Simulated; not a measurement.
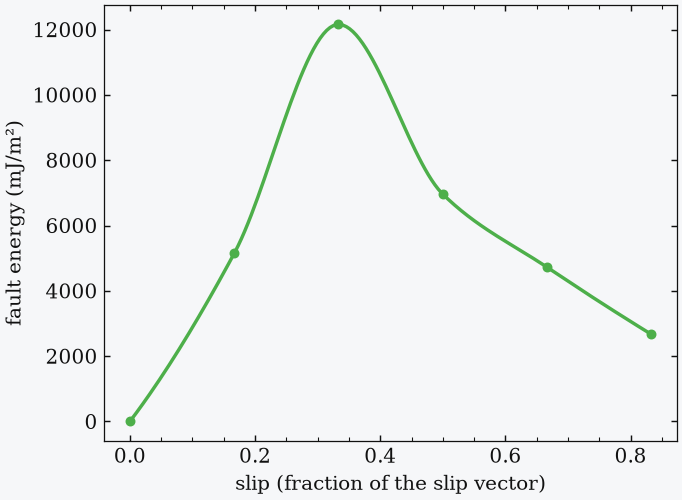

Plotted: fault energy against slip for SnO₂, space group P4_2/mnm (No. 136).

Structure:
```
CELL_PARAMETERS angstrom
0.00000 0.00000 -3.20071
-4.75982 0.00000 0.00000
0.00000 9.52012 0.00000
ATOMIC_POSITIONS crystal
Sn 0.50000 0.50000 0.20150
Sn 0.50000 0.50000 0.70150
Sn 0.00000 0.00000 0.45150
Sn 0.00000 0.00000 0.95150
O 0.00000 0.69414 0.10448
O 0.00000 0.69414 0.60448
O 0.50000 0.19414 0.04852
O 0.50000 0.19414 0.54852
O 0.50000 0.80586 0.35448
O 0.50000 0.80586 0.85448
O 0.00000 0.30586 0.29852
O 0.00000 0.30586 0.79852
```

Method: rigid slide of a crystal across a plane by tilting cell vector c, one fault a cell, unrelaxed, by plane-wave density functional theory with PAW datasets, free energies less that of the undisturbed cell; scalar-relativistic. Level: r2SCAN, no spin polarisation.

```csv
setting,value
wave cutoff,500 eV
k mesh,8×6×3
occupations,Gaussian
smearing width,0.05 eV
k shift,"(0, 0, 0) (mesh steps)"
start,relaxed
height of the cut,0 (fraction of cell vector c)
slip vector,"(0, 1) (multiples of cell vectors a and b)"
```

From this curve and the settings, what does the calculation give for the shear traction and gap on the k mesh at the same points?

The shear traction goes from 0 GPa at slip 0.0000 to −43 GPa at 0.8333, not monotonically, with a high of 127 GPa at 0.1667 and a low of −57 GPa at 0.5000. The gap on the k mesh is zero at slip 0.3333 and 0.5000 and open elsewhere, at most 1.768 eV at 0.0000.

```json
{"slip (fraction of the slip vector)": "0.0000", "shear traction (GPa)": "0", "gap on the k mesh (eV)": "1.768"}
{"slip (fraction of the slip vector)": "0.1667", "shear traction (GPa)": "127", "gap on the k mesh (eV)": "0.243"}
{"slip (fraction of the slip vector)": "0.3333", "shear traction (GPa)": "-13", "gap on the k mesh (eV)": "0.000"}
{"slip (fraction of the slip vector)": "0.5000", "shear traction (GPa)": "-57", "gap on the k mesh (eV)": "0.000"}
{"slip (fraction of the slip vector)": "0.6667", "shear traction (GPa)": "-14", "gap on the k mesh (eV)": "0.570"}
{"slip (fraction of the slip vector)": "0.8333", "shear traction (GPa)": "-43", "gap on the k mesh (eV)": "1.702"}
```

Keep in mind: gap closes along the scan on a mesh chosen for the insulator; odd k mesh can miss points on the zone edge.

Run times: 6 of the runs behind this (r2SCAN single point; inputs of 12 atoms) took 11 to 27 s of wall time each (median 26 s), on 2 threads of Intel Xeon 6975P-C (Granite Rapids). Launch command: `dft run input.yaml --threads 2 --pin off --max-ram 5120MiB --backend cpu --events-out ev --progress --plain --runs-dir out`. The hosts were shared, so the times are rough. The program was a development build.
